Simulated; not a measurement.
# Run report: TiO₂, geometry relaxation (part 2 of 3)

TiO₂ (slab, 18 atoms in the cell); DFT PBEsol, scalar-relativistic, plane waves, PAW, no spin polarisation; cutoff 420 eV, 9×6×1 k-mesh, Gaussian smearing of 0.05 eV. The structure derives from an entry of the Crystallography Open Database. It belongs to a series of runs on one base structure; here: (1 0 0) slab, atoms relaxed.

Geometry of the input (Å; fractional positions):
```
2.9390  0.0000  0.0000
0.0000  4.5912  0.0000
0.0000  0.0000  27.8759
O  0.5000  0.8044  0.2690
O  0.0000  0.3044  0.2870
Ti 0.5000  0.5000  0.3192
O  0.0000  0.6956  0.3514
O  0.5000  0.1956  0.3693
Ti 0.0000  0.0000  0.4015
O  0.5000  0.8044  0.4338
O  0.0000  0.3044  0.4517
Ti 0.5000  0.5000  0.4839
O  0.0000  0.6956  0.5161
O  0.5000  0.1956  0.5340
Ti 0.0000  0.0000  0.5662
O  0.5000  0.8044  0.5985
O  0.0000  0.3044  0.6164
Ti 0.5000  0.5000  0.6486
O  0.0000  0.6956  0.6808
O  0.5000  0.1956  0.6987
Ti 0.0000  0.0000  0.7310
```

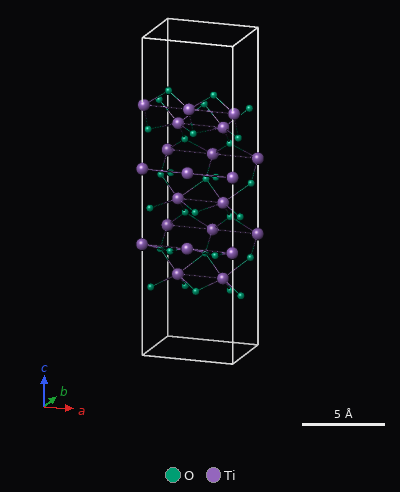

The geometry at step 19 of the log (ball-and-stick view of the 2 × 1 repeat of the cell, with the vacuum cut short, seen slightly off an axis).

What the program printed, continued
```
relax step  15: F+E_penalty+E_count = -21591.93390812 eV  Δ(F+E_penalty+E_count) = -9.767e-4 eV  max|allowed force component| = 2.983e-1 eV/Å  Δτ_max = 0.1428 Å  (15 SCF iters, dr2 threshold 1.98e-5 eV, accepted)
SCF 16 converged in 13 iterations: F = -21591.953787 eV  dr2 = 4.38e-6
relax step  16: F+E_penalty+E_count = -21591.95378655 eV  Δ(F+E_penalty+E_count) = -1.988e-2 eV  max|allowed force component| = 1.361e-1 eV/Å  Δτ_max = 0.0509 Å  (13 SCF iters, dr2 threshold 1.08e-5 eV, accepted)
SCF 17 converged in 13 iterations: F = -21591.959845 eV  dr2 = 2.21e-6
relax step  17: F+E_penalty+E_count = -21591.95984535 eV  Δ(F+E_penalty+E_count) = -6.059e-3 eV  max|allowed force component| = 9.466e-2 eV/Å  Δτ_max = 0.0762 Å  (13 SCF iters, dr2 threshold 3.86e-6 eV, accepted)
SCF 18 converged in 13 iterations: F = -21591.964843 eV  dr2 = 1.64e-6
relax step  18: F+E_penalty+E_count = -21591.96484319 eV  Δ(F+E_penalty+E_count) = -4.998e-3 eV  max|allowed force component| = 1.695e-1 eV/Å  Δτ_max = 0.1072 Å  (13 SCF iters, dr2 threshold 1.87e-6 eV, accepted)
SCF 19 converged in 10 iterations: F = -21591.968118 eV  dr2 = 1.03e-5
relax step  19: F+E_penalty+E_count = -21591.96811775 eV  Δ(F+E_penalty+E_count) = -3.275e-3 eV  max|allowed force component| = 1.120e-1 eV/Å  Δτ_max = 0.0471 Å  (10 SCF iters, dr2 threshold 1.39e-5 eV, accepted)
SCF 20 converged in 11 iterations: F = -21591.968258 eV  dr2 = 4.99e-6
relax step  20: F+E_penalty+E_count = -21591.96825784 eV  Δ(F+E_penalty+E_count) = -1.401e-4 eV  max|allowed force component| = 1.929e-1 eV/Å  Δτ_max = 0.0358 Å  (11 SCF iters, dr2 threshold 5.48e-6 eV, accepted)
SCF 21 converged in 9 iterations: F = -21591.970154 eV  dr2 = 1.01e-5
relax step  21: F+E_penalty+E_count = -21591.97015372 eV  Δ(F+E_penalty+E_count) = -1.896e-3 eV  max|allowed force component| = 7.144e-2 eV/Å  Δτ_max = 0.0251 Å  (9 SCF iters, dr2 threshold 1.62e-5 eV, accepted)
SCF 22 converged in 14 iterations: F = -21591.970573 eV  dr2 = 3.15e-7
relax step  22: F+E_penalty+E_count = -21591.97057276 eV  Δ(F+E_penalty+E_count) = -4.190e-4 eV  max|allowed force component| = 4.174e-2 eV/Å  Δτ_max = 0.0271 Å  (14 SCF iters, dr2 threshold 7.00e-7 eV, accepted)
SCF iter   1: F=—  HF=-21591.971454 eV  |F-HF|=—  |Δ(HF+E_count)|=         —  Δρ=6.68e-4  dr2=2.93e-3  ethr=9.25e-6  p=0.341 e·Å  D=1.64e-1 V/Å  ΔV_dip=-4.58 eV  dr2_dipole=4.60e-4  V_vac-E_F(+/−)=4.59/9.17 eV  ⟨swp⟩=2.1  Hψ=3148  notcnv=0  defer=179
efield: sawtooth ramp at fractional position 0.9800 (handed on by an earlier solve), width 0.0400; the density the first Hamiltonian is built on has a dipole p = 0.341 e·Å; the dipole correction subtracts the counter field D = 1.64e-1 V/Å, which shifts the + side's vacuum level by -4.58 eV against the − side's; the planar-averaged density in the ramp window peaks in size at 4.5e-6 e/Å³
preconditioner: auto → LDOS  [metal: Δε(μ)=0.007 eV  Ē_g=9.583 eV  σ=0.050 eV  W_gap=0.08  n_scr=72 (ndim 8)  ℏωp=18.8 eV  f_vac=0.466  D(μ)=14.08/eV (n_scr^D=106)  β→1.0]
SCF iter   2: F=—  HF=-21591.971833 eV  |F-HF|=—  |Δ(HF+E_count)|=   3.79e-4  Δρ=9.68e-4  dr2=5.45e-3  ethr=2.03e-6  p=0.340 e·Å  D=1.64e-1 V/Å  ΔV_dip=-4.57 eV  dr2_dipole=1.64e-4  V_vac-E_F(+/−)=4.60/9.17 eV  ⟨swp⟩=2.0  Hψ=3221  notcnv=0  defer=194
SCF iter   3: F=—  HF=-21591.971034 eV  |F-HF|=—  |Δ(HF+E_count)|=   7.99e-4  Δρ=2.34e-4  dr2=2.73e-4  ethr=2.03e-6  p=0.341 e·Å  D=1.64e-1 V/Å  ΔV_dip=-4.57 eV  dr2_dipole=1.76e-5  V_vac-E_F(+/−)=4.60/9.17 eV  ⟨swp⟩=2.0  Hψ=2720  notcnv=0  defer=194
SCF iter   4: F=—  HF=-21591.971017 eV  |F-HF|=—  |Δ(HF+E_count)|=   1.71e-5  Δρ=1.27e-4  dr2=1.58e-4  ethr=1.89e-7  p=0.341 e·Å  D=1.64e-1 V/Å  ΔV_dip=-4.57 eV  dr2_dipole=5.65e-5  V_vac-E_F(+/−)=4.60/9.17 eV  ⟨swp⟩=3.0  Hψ=2612  notcnv=0  defer=194
SCF iter   5: F=—  HF=-21591.971012 eV  |F-HF|=—  |Δ(HF+E_count)|=   4.77e-6  Δρ=8.30e-5  dr2=8.71e-5  ethr=1.10e-7  p=0.341 e·Å  D=1.64e-1 V/Å  ΔV_dip=-4.57 eV  dr2_dipole=3.37e-5  V_vac-E_F(+/−)=4.60/9.17 eV  ⟨swp⟩=2.0  Hψ=2035  notcnv=0  defer=194
SCF iter   6: F=—  HF=-21591.970843 eV  |F-HF|=—  |Δ(HF+E_count)|=   1.69e-4  Δρ=1.04e-4  dr2=8.27e-5  ethr=6.05e-8  p=0.340 e·Å  D=1.64e-1 V/Å  ΔV_dip=-4.57 eV  dr2_dipole=1.84e-5  V_vac-E_F(+/−)=4.60/9.17 eV  ⟨swp⟩=2.0  Hψ=2385  notcnv=0  defer=189
SCF iter   7: F=—  HF=-21591.970837 eV  |F-HF|=—  |Δ(HF+E_count)|=   6.04e-6  Δρ=4.18e-5  dr2=2.41e-5  ethr=5.74e-8  p=0.340 e·Å  D=1.64e-1 V/Å  ΔV_dip=-4.56 eV  dr2_dipole=1.43e-5  V_vac-E_F(+/−)=4.61/9.17 eV  ⟨swp⟩=2.0  Hψ=2333  notcnv=0  defer=188
SCF iter   8: F=—  HF=-21591.970839 eV  |F-HF|=—  |Δ(HF+E_count)|=   1.51e-6  Δρ=1.71e-5  dr2=1.45e-6  ethr=1.68e-8  p=0.340 e·Å  D=1.64e-1 V/Å  ΔV_dip=-4.56 eV  dr2_dipole=4.40e-8  V_vac-E_F(+/−)=4.61/9.17 eV  ⟨swp⟩=2.0  Hψ=2190  notcnv=0  defer=188
SCF iter   9: F=—  HF=-21591.970841 eV  |F-HF|=—  |Δ(HF+E_count)|=   2.08e-6  Δρ=1.02e-5  dr2=6.28e-7  ethr=1.01e-9  p=0.340 e·Å  D=1.64e-1 V/Å  ΔV_dip=-4.56 eV  dr2_dipole=8.71e-8  V_vac-E_F(+/−)=4.61/9.17 eV  ⟨swp⟩=2.5  Hψ=2385  notcnv=0  defer=188
SCF iter  10: F=—  HF=-21591.970841 eV  |F-HF|=—  |Δ(HF+E_count)|=   4.14e-7  Δρ=9.24e-6  dr2=5.55e-7  ethr=4.36e-10  p=0.340 e·Å  D=1.64e-1 V/Å  ΔV_dip=-4.56 eV  dr2_dipole=7.19e-8  V_vac-E_F(+/−)=4.61/9.17 eV  ⟨swp⟩=2.4  Hψ=2190  notcnv=0  defer=188
SCF iter  11: F=—  HF=-21591.970841 eV  |F-HF|=—  |Δ(HF+E_count)|=   4.12e-8  Δρ=6.28e-6  dr2=3.38e-7  ethr=3.85e-10  p=0.340 e·Å  D=1.64e-1 V/Å  ΔV_dip=-4.56 eV  dr2_dipole=7.41e-8  V_vac-E_F(+/−)=4.61/9.17 eV  ⟨swp⟩=2.0  Hψ=2011  notcnv=0  defer=188
SCF iter  12: F=—  HF=-21591.970841 eV  |F-HF|=—  |Δ(HF+E_count)|=  8.08e-10  Δρ=4.48e-6  dr2=1.89e-7  ethr=2.35e-10  p=0.340 e·Å  D=1.64e-1 V/Å  ΔV_dip=-4.56 eV  dr2_dipole=4.15e-8  V_vac-E_F(+/−)=4.61/9.17 eV  ⟨swp⟩=1.7  Hψ=1626  notcnv=0  defer=188
iter 13 did not close the SCF: its close was put off until two iterations running show no level that it waits for move by more than its bar (scf_convergence_deferred on its scf_iter line)
SCF iter  13: F=-21591.970842 eV  HF=-21591.970841 eV  |F-HF|=1.38e-7  |Δ(HF+E_count)|=   2.22e-7  Δρ=2.72e-6  dr2=5.46e-8  ethr=6.94e-11  p=0.340 e·Å  D=1.64e-1 V/Å  ΔV_dip=-4.56 eV  dr2_dipole=5.36e-9  V_vac-E_F(+/−)=4.61/9.17 eV  ⟨swp⟩=15.1  Hψ=13968  notcnv=0
iter 14 did not close the SCF: its close was put off until two iterations running show no level that it waits for move by more than its bar (scf_convergence_deferred on its scf_iter line)
SCF iter  14: F=-21591.970842 eV  HF=-21591.970842 eV  |F-HF|=4.36e-8  |Δ(HF+E_count)|=   1.09e-7  Δρ=1.86e-6  dr2=3.14e-8  ethr=3.79e-11  p=0.340 e·Å  D=1.64e-1 V/Å  ΔV_dip=-4.56 eV  dr2_dipole=9.67e-9  V_vac-E_F(+/−)=4.61/9.17 eV  ⟨swp⟩=8.2  Hψ=11716  notcnv=0
SCF iter  15: F=-21591.970842 eV  HF=-21591.970842 eV  |F-HF|=6.75e-8  |Δ(HF+E_count)|=   1.14e-8  Δρ=1.04e-6  dr2=3.88e-9  ethr=2.18e-11  p=0.340 e·Å  D=1.64e-1 V/Å  ΔV_dip=-4.56 eV  dr2_dipole=2.35e-11  V_vac-E_F(+/−)=4.61/9.17 eV  ⟨swp⟩=8.0  Hψ=11218  notcnv=0
SCF 23 converged in 15 iterations: F = -21591.970842 eV  dr2 = 3.88e-9
relax step  23: F+E_penalty+E_count = -21591.97084168 eV  Δ(F+E_penalty+E_count) = -2.689e-4 eV  max|allowed force component| = 1.572e-2 eV/Å  Δτ_max = 0.0069 Å  (15 SCF iters, accepted)
```

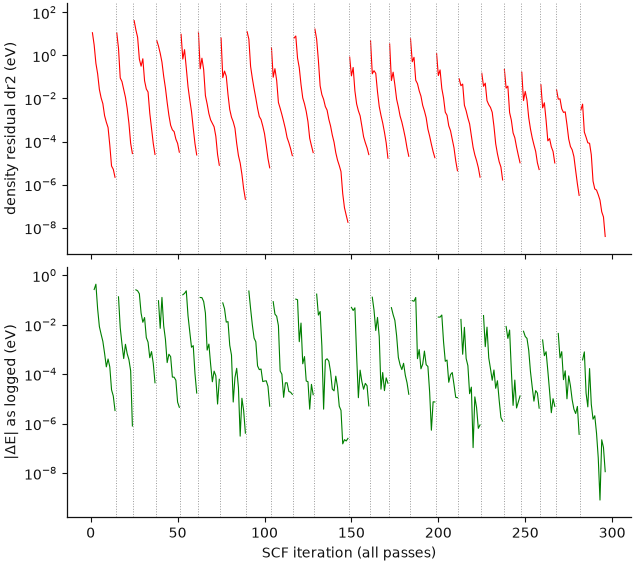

Convergence of the self-consistent field: density residual dr2 and size of the energy change against the SCF iteration. The dotted lines part the SCF passes of the relaxation: geometry steps, rejected trials and re-solves on a re-selected basis. The 23 passes take 9 to 20 iterations each, 296 in all.

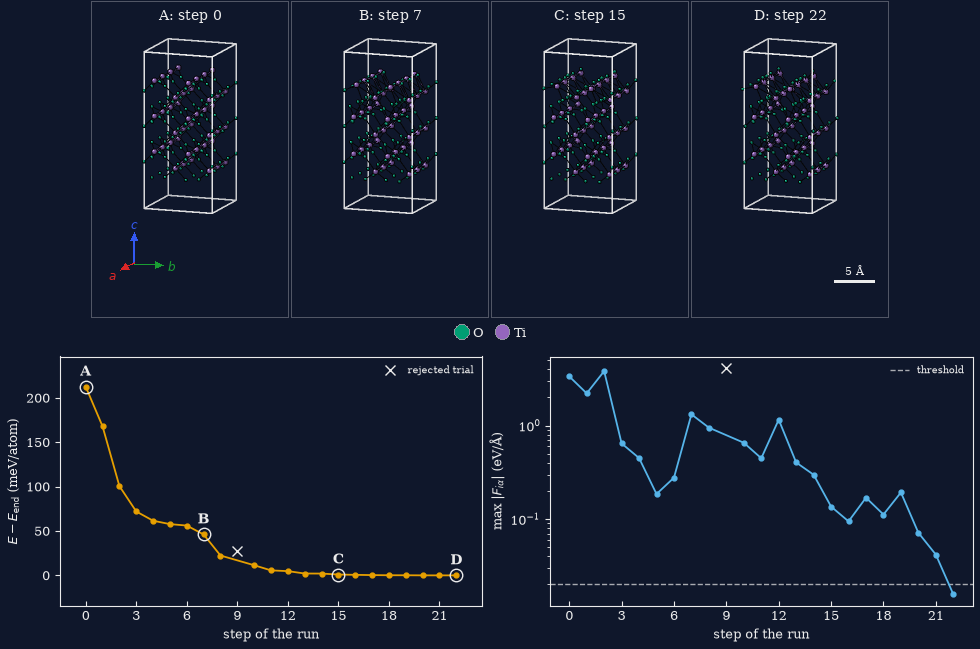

Frames of the relaxation (ball-and-stick view of the 3 × 2 repeat of the cell, with the vacuum cut short (origin shifted), seen slightly off an axis) above the curves, on which the letters mark them (the first geometry is step 0 here and step 1 in the log).

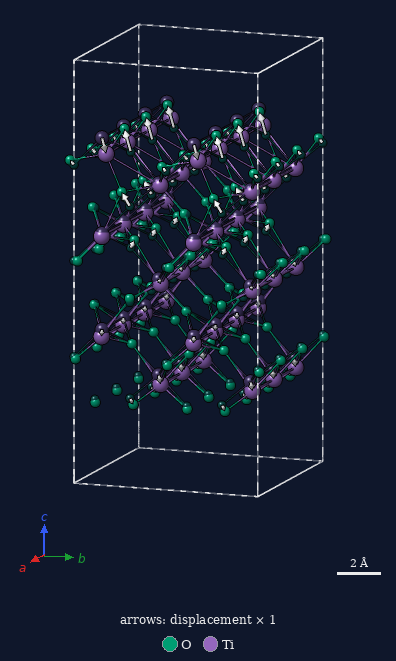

Start (faint) and end (solid) with the displacements as white arrows, at true length (ball-and-stick view of the 3 × 2 repeat of the cell, with the vacuum cut short (origin shifted), seen slightly off an axis). O17 moves most: 1.14 Å. Largest moves by element: O 1.14 Å, Ti 0.79 Å. The lattice vectors keep their values. Distances before and after: O14–Ti18 3.486 → 1.926 Å, Ti15–O17 1.977 → 3.140 Å, Ti15–Ti18 3.564 → 3.077 Å, Ti12–O14 1.977 → 2.407 Å. New near contacts form: O14–Ti18 (3.49 → 1.93 Å). Near contacts open: Ti15–O17 (1.98 → 3.14 Å). Among the angles that change: Ti12–O14–Ti15 130.8° → 110.2°, O16–Ti18–O17 90.0° → 108.7°, Ti15–O16–Ti18 130.8° → 116.0°. After 22 geometry steps the energy has fallen by 213 meV per atom. The largest force component goes from 3.4 to 0.016 eV/Å. The line search rejected the trial step at point 9 (counted from 0) and went back. (Atoms are counted from 1 in the order of the input.)

```
WARN: The output density's exchange-correlation potential varies sharply where the density is thin. Do not read a vacuum level from v_tot or v_xc, or from such a field of the output density. On a cell that repeats whose density bears no net charge and no dipole along the vacuum's axis use v_es (v_loc + v_h of the components); under efield.dipole_correction with no amplitude use v_es + v_field, which holds any external_charges[].barrier, or the levels of the report's work_function block, which leave it out; under a non-zero efield.amplitude the vacuum is tilted and has no level; on a cell that repeats and bears such a dipole with no correction it is tilted too, and efield.dipole_correction with no amplitude gives each side of its ramp a level where efield: is served; in a cell that repeats whose density bears a net charge (total_charge, or a fill off its count) it is curved and has none; of a slab under crystal.periodic whose density bears no net charge use v_es, which has a level on each side, short of where the two are joined; of another it falls or rises all the way out and has none; of a slab beside external_charges read slab_vacuum_level instead, which it has where they leave it neutral. The grid or the basis barely resolves most such structure, and the values can differ between equally converged runs; as a rule a tighter scf.convergence.dr2_threshold does not remove it. Where the density itself ripples (under the LDA too) a higher basis.ecutwfc lessens it. The files hold the spikes' plane waves up to the density's cutoff. Files: v_tot_of_output_density and the like, and their columns of v_z.tsv (output.write_potential); v_xc_of_output_density and the like, and their columns of v_comp_z.tsv (output.write_potential_components). Measured: with its Gaussian average of σ = 0.25 Å subtracted twice, the exchange-correlation potential is over 0.1 eV at 695 of the grid points where the equally averaged density (valence and model cores) is under 1e-3 e/Å³, and 0.263 eV at the most among them, at an averaged density of 3.3e-7 e/Å³. The input density's (outcome.potential() and, of a run that writes arrays, v_tot and v_xc) is over 0.1 eV, so measured, at 326 points of its own thin density, 0.243 eV at the most. See output.write_potential in the manual, Limitations
SCF converged after 15 iterations
Free energy (F): -21591.970842 eV
Harris-Foulkes:  -21591.970842 eV  (|F-HF|=6.75e-8)
Internal energy: -21591.953273 eV  (E = F + TS)
E sigma→0 (E₀):  -21591.962058 eV
Entropy (-TS):   -0.017568 eV (-0.976 meV/atom)
Fermi energy:    1.703449 eV
Dipole field:    D = 0.163705 V/Å  (p = 0.340297 e·Å, saw-weighted, corrected)
Work function:   Φ+ = 4.6067 eV   Φ− = 9.1701 eV
Levels:          The Fermi level and band energies are counted from a zero that moves with the ramp; work functions are not
--- Per-component energies (eV) ---
  E_band       = -2377.582833
  E_kinetic    = 3736.240856
  E_local      = -166342.244178  (includes V_loc(G=0)·N_el)
  E_nonlocal   = 614.263609
  E_hartree    = 81452.312436
  E_xc         = -1456.843444
  E_vxc        = -1853.891230  (∫ρ·V_xc dr)
  E_paw        = -7952.926390  (= ΣΔE_a)
  E_vpaw       = -1435.673753  (= ΣTr[D̂ρ^β])
  E_aug_tail   = 0.029670  (compensation charges beyond the density's cutoff)
  E_efield     = 0.027854  (sawtooth field / dipole correction)
  E_vefield    = -0.933959  (∫n·V_field dr)
  E_ewald      = 68355.926554
  E_core_change = 1.259761  (= ΣΔE_core)
  E_smearing   = -0.017568  (= −TS)
  E_closure    = 0.000000  (closes the sum)
  Σ components = -21591.970842   (vs F -21591.970842, Δ=0.00e0)
--- Forces (eV/Å), atoms counted from 1 ---
  atom   1  O      0.00000000     0.00483381    -0.00566622
  atom   2  O     -0.00000000    -0.00370338    -0.00860340
  atom   3  Ti    -0.00000000    -0.00920689     0.00278632
  atom   4  O      0.00000000    -0.00280835     0.00119679
  atom   5  O      0.00000000     0.00517197    -0.00384732
  atom   6  Ti     0.00000000     0.01572095     0.00288485
  atom   7  O     -0.00000000    -0.01071628     0.01455142
  atom   8  O     -0.00000000     0.00268267     0.00629164
  atom   9  Ti    -0.00000000     0.00773514     0.00475819
  atom  10  O     -0.00000000    -0.00937135    -0.01359195
  atom  11  O      0.00000000    -0.00486652    -0.00601223
  atom  12  Ti     0.00000000    -0.00569587     0.01267398
  atom  13  O      0.00000000    -0.00088009     0.00113539
  atom  14  O     -0.00000000     0.00940756    -0.00870599
  atom  15  Ti    -0.00000000     0.00891830    -0.00934346
  atom  16  O     -0.00000000    -0.00309095    -0.00193536
  atom  17  O     -0.00000000     0.00191088     0.00092081
  atom  18  Ti     0.00000000    -0.00601608     0.01051290
  max |Σ_I F_I| component: 2.55e-5 eV/Å
--- Band table (eV; the first three rows and the last of 20) ---
  k-point 0: bands = ["-56.4847", "-56.4228", "-56.3485", "-55.6683", "-54.7598", "-53.3742", "-33.1300", "-33.0296", "-32.9295", "-32.9221", "-32.8403", "-32.8206", "-32.6755", "-32.6594", "-32.5234", "-32.1536", "-32.0831", "-31.9159", "-31.2557", "-31.1835", "-31.0133", "-29.9174", "-29.8490", "-29.6490", "-18.8724", "-17.9915", "-17.6189", "-17.5489", "-17.1517", "-16.5890", "-16.3588", "-15.8380", "-15.4375", "-14.9489", "-14.2330", "-13.4011", "-5.9167", "-5.4247", "-5.0399", "-4.7264", "-4.6349", "-4.4404", "-4.4321", "-4.0005", "-3.9379", "-3.8847", "-3.7162", "-3.4334", "-3.2022", "-3.1865", "-3.0778", "-3.0719", "-2.7587", "-2.5008", "-2.3428", "-2.3105", "-2.2530", "-2.0946", "-1.5752", "-1.5716", "-1.5147", "-1.3193", "-1.2734", "-0.7340", "-0.5195", "-0.4220", "-0.0697", "0.2912", "0.5608", "0.7167", "1.5738", "1.9025", "1.9277", "2.1992", "2.4783", "2.7634", "3.1170", "3.1625", "3.4528", "3.7019", "3.7260", "3.8796", "4.0486", "4.2897", "4.3835", "4.5602", "4.8092", "5.0086", "5.0293", "5.2070"]
```

The PBEsol relaxation behind this (18 atoms in its input) took 8.3 min (wall time) on 2 threads of AMD EPYC 9R45 (Zen 5), with a peak memory of 1.3 GiB. Command: `dft run input.yaml --threads 2 --pin off --max-ram 5120MiB --backend cpu --events-out ev --progress --plain --runs-dir out`. The host was shared, and the program was a development build.
